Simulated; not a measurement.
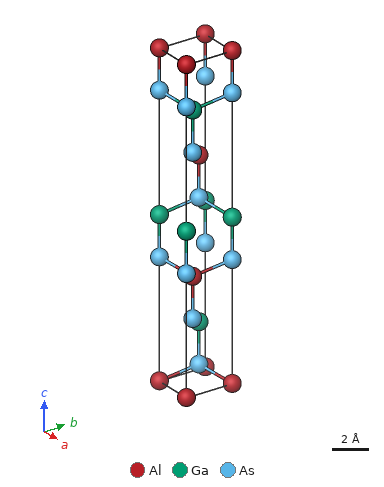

Structure drawing (ball-and-stick), viewed slightly off an axis. The frame is the conventional unit cell; atoms at its boundary are shown with their periodic copies.

Cell parameters: a = 4.150 Å, b = 4.150 Å, c = 19.352 Å, α = 90.00°, β = 90.00°, γ = 120.00°.

> Find the formula by counting the atoms in the cell.

AlGaAs$_{2}$. The cell holds 3 Al, 3 Ga, 6 As, counting shared atoms by their share.

> State the lattice type.

Rhombohedral (trigonal R) lattice; the crystal system is trigonal.

> What is the Hermann-Mauguin symbol of the space group?

R3m (No. 160), with Al on 3a, Ga on 3a, As on 3a and As on 3a.

> Describe the environment of the Al atoms.

Four As in a tetrahedral arrangement at about 2.5 Å.

> Is the bonded network molecular, chain-like, layered or three-dimensional?

The bonds build a three-dimensional framework.

The cell started as a structure listed in the Materials Project. The cell was then strained or its atoms displaced on purpose. A calculation with the program used it as input.

The HSE06 single point behind this (4 atoms in its input) needed 3.2 min of wall time on 4 threads of Arm Neoverse V2, with a peak memory of 4.2 GiB. Command: `dft run input.yaml --threads 4 --pin off --max-ram 4608MiB --backend cpu --events-out ev --progress --plain --runs-dir out`. The host was shared, so the time is rough. The program was a development build.
